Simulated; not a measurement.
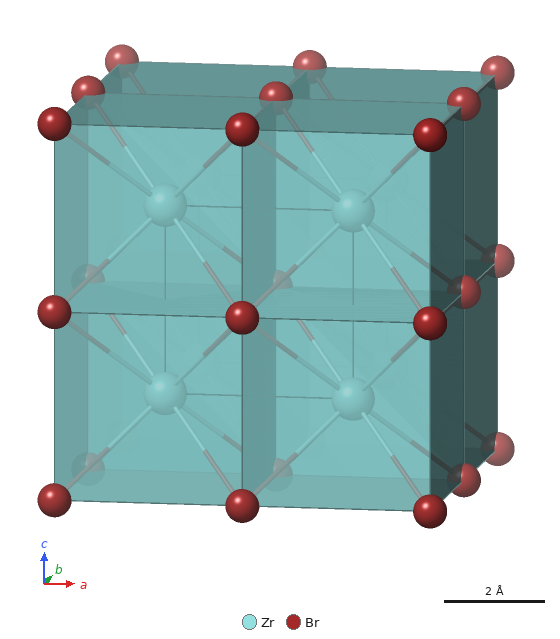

This is a symmetric starting cell of ZrBr (made from another compound by putting Zr in place of Ag). The picture is a polyhedral view of the cell of the calculation, seen slightly off an axis.

These are results of DFT PBEsol, scalar-relativistic, plane waves, PAW, not measurements. (plane-wave cutoff 420 eV; k-point mesh 10 × 10 × 10; occupations gaussian; smearing width 0.1 eV; no spin polarisation)

Now this is done to it. All lengths are scaled by +3.5 % (volume +11.0 %), the atoms keeping their fractional coordinates. No relaxation follows. The starting cell wasn't computed here and needn't be at equilibrium, so the pressure needn't be due to the change alone.

Input
```yaml
crystal:
  lattice:
    - [3.9851216038, 0.0, 0.0]
    - [0.0, 3.9851216038, 0.0]
    - [0.0, 0.0, 3.9851216038]
  atoms:
    - { symbol: Zr, position: [0.0, 0.0, 0.0] }
    - { symbol: Br, position: [0.5, 0.5, 0.5] }
basis:
  ecutwfc: 420
kpoints:
  mp_grid: { grid: [10, 10, 10] }
hamiltonian:
  xc: pbesol
scf:
  occupations: { method: gaussian, width: 0.1 }
output:
  forces: true
  stress: true
  eigenvalues: true
```

Run as
```bash
dft run input.yaml --threads 1 --pin off --max-ram 1331MiB --backend cpu --events-out ev --progress --plain --runs-dir out
```

Q: Predict the response.

A: Some distances before and after: Br–Zr 3.333 → 3.451 Å. The space group stays Pm-3m (No. 221). The pressure is −13.8 GPa (not all of it need come from the change, since the unchanged cell can be under pressure at this level too). All forces vanish by symmetry.

The changed structure in the same view:

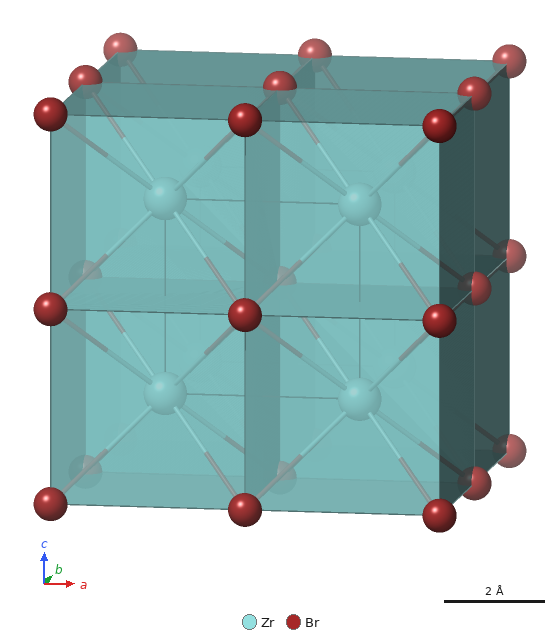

Timing: the PBEsol single point behind this (2 atoms in its input) took 5.4 s of wall time on one thread (processor not recorded). The program was a development build.
